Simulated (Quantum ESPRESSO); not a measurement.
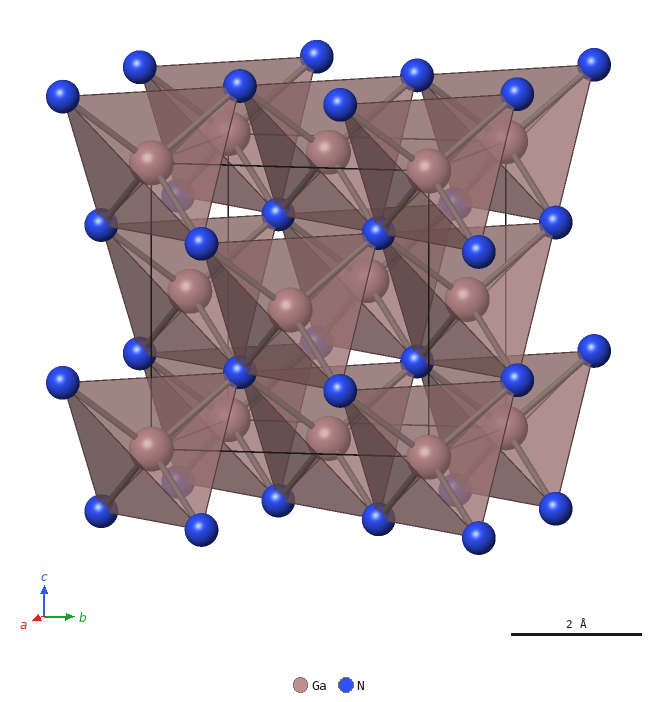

Fig. 1: The input geometry (polyhedral view of the cell 4 times as large as that of the calculation, set on its symmetry axes, seen slightly off an axis; polyhedra are completed across the faces of the cell).

Single-point calculation of GaN

GaN (F-43m, 2 atoms in the cell), computed with Kohn-Sham DFT of a periodic cell, r2SCAN, SG15 PBE 1.2, no spin polarisation (Quantum ESPRESSO 7.5).

The structure derives from a Materials Project entry. The volume is scaled by 0.96.

Log:
```
This program is part of the open-source Quantum ESPRESSO suite
     for quantum simulation of materials; please cite
         "P. Giannozzi et al., J. Phys.:Condens. Matter 21 395502 (2009);
         "P. Giannozzi et al., J. Phys.:Condens. Matter 29 465901 (2017);
         "P. Giannozzi et al., J. Chem. Phys. 152 154105 (2020);
          URL
     in publications or presentations arising from this work. More details at

     IMPORTANT: XC functional enforced from input :
     Exchange-correlation= R2SCAN
                           (   0   0   0   0   0 497 498)
     Any further DFT definition will be discarded
     Please, verify this is what you really want

     K-points division:     npool     =       4
     Subspace diagonalization in iterative solution of the eigenvalue problem:
     a serial algorithm will be used

     G-vector sticks info
     --------------------
     sticks:   dense  smooth     PW     G-vecs:    dense   smooth      PW
     Sum         847     847    265                16529    16529    2891

     Using Slab Decomposition

     bravais-lattice index     =            0
     lattice parameter (alat)  =       5.9410  a.u.
     unit-cell volume          =     148.2760 (a.u.)^3
     number of atoms/cell      =            2
     number of atomic types    =            2
     number of electrons       =        18.00
     number of Kohn-Sham states=           15
     kinetic-energy cutoff     =      88.0000  Ry
     charge density cutoff     =     352.0000  Ry
     scf convergence threshold =      1.0E-08
     mixing beta               =       0.5000
     number of iterations used =            8  plain     mixing
     Exchange-correlation= R2SCAN
                           (   0   0   0   0   0 497 498)

     celldm(1)=   5.941033  celldm(2)=   0.000000  celldm(3)=   0.000000
     celldm(4)=   0.000000  celldm(5)=   0.000000  celldm(6)=   0.000000

     crystal axes: (cart. coord. in units of alat)
               a(1) = (   0.000000   0.707107   0.707107 )
               a(2) = (   0.707107   0.000000   0.707107 )
               a(3) = (   0.707107   0.707107   0.000000 )

     reciprocal axes: (cart. coord. in units 2 pi/alat)
               b(1) = ( -0.707107  0.707107  0.707107 )
               b(2) = (  0.707107 -0.707107  0.707107 )
               b(3) = (  0.707107  0.707107 -0.707107 )

     PseudoPot. # 1 for Ga read from file:
     Ga_ONCV_PBE-1.2.upf
     Pseudo is Norm-conserving, Zval = 13.0
     Generated using ONCVPSP code by D. R. Hamann
     Using radial grid of  602 points,  6 beta functions with:
                l(1) =   0
                l(2) =   0
                l(3) =   1
                l(4) =   1
                l(5) =   2
                l(6) =   2

     PseudoPot. # 2 for N  read from file:
     N_ONCV_PBE-1.2.upf
     Pseudo is Norm-conserving, Zval =  5.0
     Generated using ONCVPSP code by D. R. Hamann
     Using radial grid of  602 points,  4 beta functions with:
                l(1) =   0
                l(2) =   0
                l(3) =   1
                l(4) =   1

     atomic species   valence    mass     pseudopotential
     Ga               13.00    69.72300     Ga( 1.00)
     N                 5.00    14.00700     N ( 1.00)

     No symmetry found

   Cartesian axes

     site n.     atom                  positions (alat units)
         1        Ga     tau(   1) = (   0.0000000   0.0000000   0.0000000  )
         2        N      tau(   2) = (   0.3535534   0.3535534   0.3535534  )

     number of k points=   260  Fermi-Dirac smearing, width (Ry)=  0.0037

     Number of k-points >= 100: set verbosity='high' to print them.

     Dense  grid:    16529 G-vectors     FFT dimensions: (  40,  40,  40)

     WARNING: libxc functional with ID  497 depends
      on external parameters: check the user_guide of
      QE if you need to modify them or to check their
      default values.

     WARNING: libxc functional with ID  498 depends
      on external parameters: check the user_guide of
      QE if you need to modify them or to check their
      default values.

     Initial potential from superposition of free atoms

     starting charge      17.9216, renormalised to      18.0000
     Starting wfcs are random

     Self-consistent Calculation

     iteration #  1     ecut=    88.00 Ry     beta= 0.50
     Davidson diagonalization with overlap
     ethr =  1.00E-02,  avg # of iterations = 10.3

     total energy              =    -149.78868096 Ry
     estimated scf accuracy    <     180.75016296 Ry

     iteration #  2     ecut=    88.00 Ry     beta= 0.50
     Davidson diagonalization with overlap
     ethr =  1.00E-02,  avg # of iterations =  1.0

     negative rho (up,down):  4.627E-07 0.000E+00

     total energy              =    -150.04375820 Ry
     estimated scf accuracy    <      60.03273795 Ry

     iteration #  3     ecut=    88.00 Ry     beta= 0.50
     Davidson diagonalization with overlap
     ethr =  1.00E-02,  avg # of iterations =  1.0

     negative rho (up,down):  6.748E-08 0.000E+00

     total energy              =    -150.04545657 Ry
     estimated scf accuracy    <       1.26588321 Ry

     iteration #  4     ecut=    88.00 Ry     beta= 0.50
     Davidson diagonalization with overlap
     ethr =  7.03E-03,  avg # of iterations =  1.0

     total energy              =    -150.06985539 Ry
     estimated scf accuracy    <       0.01784738 Ry

     iteration #  5     ecut=    88.00 Ry     beta= 0.50
     Davidson diagonalization with overlap
     ethr =  9.92E-05,  avg # of iterations =  1.8

     total energy              =    -150.07009921 Ry
     estimated scf accuracy    <       0.00325141 Ry

     iteration #  6     ecut=    88.00 Ry     beta= 0.50
     Davidson diagonalization with overlap
     ethr =  1.81E-05,  avg # of iterations =  2.5

     total energy              =    -150.07011494 Ry
     estimated scf accuracy    <       0.00006608 Ry

     iteration #  7     ecut=    88.00 Ry     beta= 0.50
     Davidson diagonalization with overlap
     ethr =  3.67E-07,  avg # of iterations =  3.4

     total energy              =    -150.07011762 Ry
     estimated scf accuracy    <       0.00005599 Ry

     iteration #  8     ecut=    88.00 Ry     beta= 0.50
     Davidson diagonalization with overlap
     ethr =  3.11E-07,  avg # of iterations =  1.0

     total energy              =    -150.07011781 Ry
     estimated scf accuracy    <       0.00001619 Ry

     iteration #  9     ecut=    88.00 Ry     beta= 0.50
     Davidson diagonalization with overlap
     ethr =  9.00E-08,  avg # of iterations =  1.0

     total energy              =    -150.07011797 Ry
     estimated scf accuracy    <       0.00000100 Ry

     iteration # 10     ecut=    88.00 Ry     beta= 0.50
     Davidson diagonalization with overlap
     ethr =  5.56E-09,  avg # of iterations =  1.0

     total energy              =    -150.07011797 Ry
     estimated scf accuracy    <       0.00000062 Ry

     iteration # 11     ecut=    88.00 Ry     beta= 0.50
     Davidson diagonalization with overlap
     ethr =  3.44E-09,  avg # of iterations =  1.0

     End of self-consistent calculation

     Number of k-points >= 100: set verbosity='high' to print the bands.

     the Fermi energy is    12.0811 ev

!    total energy              =    -150.07011797 Ry
     estimated scf accuracy    <          2.3E-09 Ry
     smearing contrib. (-TS)   =      -0.00000000 Ry
     internal energy E=F+TS    =    -150.07011797 Ry

     The total energy is F=E-TS. E is the sum of the following terms:
     one-electron contribution =     -51.11232800 Ry
     hartree contribution      =      41.42106270 Ry
     xc contribution           =     -22.10605860 Ry
     ewald contribution        =    -118.27279406 Ry

     convergence has been achieved in  11 iterations

     Computing stress (Cartesian axis) and pressure

          total   stress  (Ry/bohr**3)                   (kbar)     P=       60.19
   0.00040918  -0.00000000  -0.00000000           60.19       -0.00       -0.00
  -0.00000000   0.00040918  -0.00000000           -0.00       60.19       -0.00
  -0.00000000  -0.00000000   0.00040918           -0.00       -0.00       60.19

=------------------------------------------------------------------------------=
   JOB DONE.
=------------------------------------------------------------------------------=
```

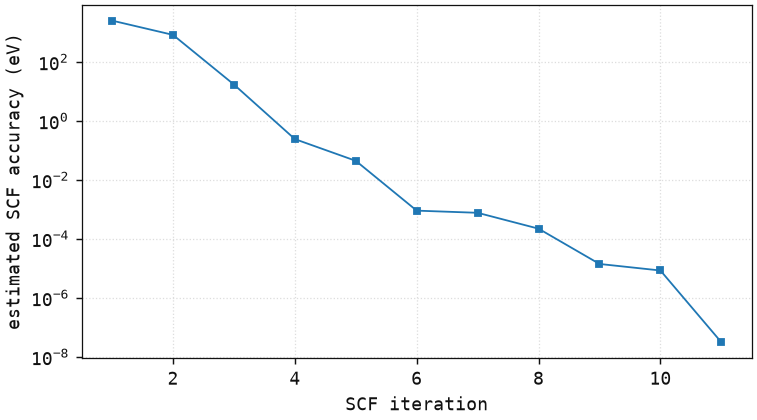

Fig. 2: Convergence of the self-consistent field: estimated SCF accuracy against the iteration. The field takes 11 iterations in all.

The run was set up as follows.

Input:
```
&CONTROL
  calculation = 'scf'
  prefix = 'pwscf'
  outdir = './tmp'
  pseudo_dir = './pseudo'
  tstress = .true.
  disk_io = 'nowf'
/
&SYSTEM
  ibrav = 0
  nat = 2
  ntyp = 2
  ecutwfc = 88
  nbnd = 15
  input_dft = 'r2scan'
  occupations = 'smearing'
  smearing = 'fd'
  degauss = 0.00367493
  nosym = .true.
  nr1 = 40
  nr2 = 40
  nr3 = 40
/
&ELECTRONS
  conv_thr = 1d-08
  electron_maxstep = 120
  mixing_beta = 0.5
/
ATOMIC_SPECIES
Ga    69.7230 Ga_ONCV_PBE-1.2.upf
N     14.0070 N_ONCV_PBE-1.2.upf
CELL_PARAMETERS angstrom
   0.0000000000    2.2230441631    2.2230441631
   2.2230441631    0.0000000000    2.2230441631
   2.2230441631    2.2230441631    0.0000000000
ATOMIC_POSITIONS crystal
Ga     0.0000000000    0.0000000000    0.0000000000
N      0.2500000000    0.2500000000    0.2500000000
K_POINTS automatic
8 8 8 0 0 0
```

Command:
```bash
OMP_NUM_THREADS=1 mpirun -n 4 pw.x -nk 4 -in pw.in > pw.out
```

Summary:

| quantity | value |
| --- | --- |
| outcome | converged |
| space group (tolerance 0.01 Å) | F-43m (216) |
| electrons treated | 18 |
| free energy | −2041.8080 eV |
| Fermi energy | 12.081 eV |
| gap on the k-point mesh | 2.15 eV |
| pressure | 6.02 GPa |
| hardware | 4 threads of AMD EPYC (Zen 3), 192 GiB of memory available, shared host |
| wall time | 3.7 min (CPU time 14 min) |
| peak memory | 0.44 GiB |

Remarks:

Further notes kept with the run: potentials made for another functional. Notes on the run: negative rho. Points of doubt noted for this run: potentials made for another functional. The cell is under a pressure of 6.0 GPa at this level, so it is not at its equilibrium volume.
